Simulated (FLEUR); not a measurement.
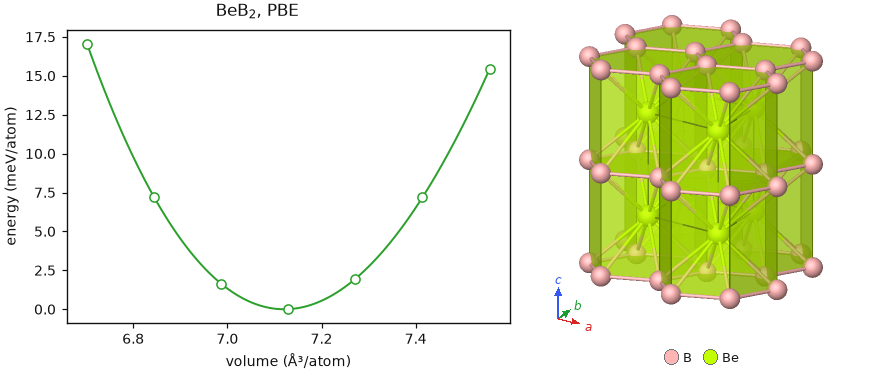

The picture above shows the energy against volume for BeB₂, space group P6/mmm (No. 191). The conventional cell is drawn beside the plot.

Structure:
```
CELL_PARAMETERS angstrom
2.92969 0.00000 0.00000
-1.46485 2.53719 0.00000
0.00000 0.00000 2.87733
ATOMIC_POSITIONS crystal
B 0.66667 0.33333 0.50000
B 0.33333 0.66667 0.50000
Be 0.00000 0.00000 0.00000
```

How it was computed, with FLEUR MaX-R8.1 (later development tree): all-electron LAPW DFT, no spin polarisation; energies at scaled volumes of the given cell, shape and fractions fixed, counted from the fit's minimum, third-order Birch-Murnaghan fit. Level: PBE.

```tsv
setting	value
k mesh	10×10×9
occupations	Fermi–Dirac
smearing width	0.05 eV
potentials	all electron
program settings	basis FLAPW, kmax 4.86 1/bohr
```

This calculation gives: equilibrium volume 7.12 Å³/atom and bulk modulus 202 GPa.

Now Be is replaced by Mg on all its sites, which gives MgB₂ in the same structure. How do these quantities change?

The equilibrium volume rises from 7.12 to 9.62 Å³/atom (+35 %) and the bulk modulus falls from 202 to 152 GPa (−25 %).

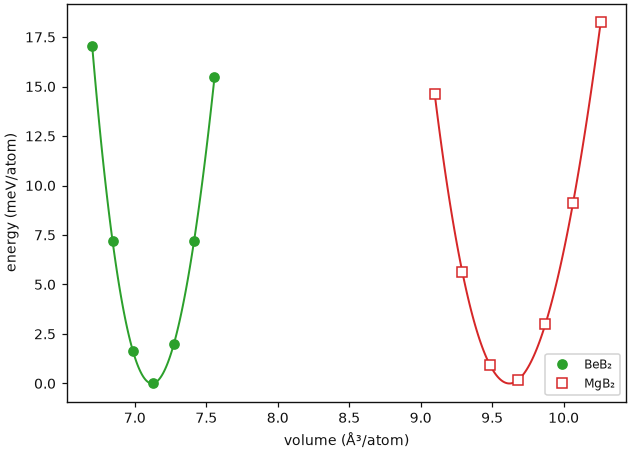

The two results together.

For both, limits of the calculation: the atomic fractions, and in a volume scan the shape, are frozen while scaling, which makes layered, chain and framework solids too stiff.

V0 and the bulk modulus come from third-order Birch–Murnaghan fits.
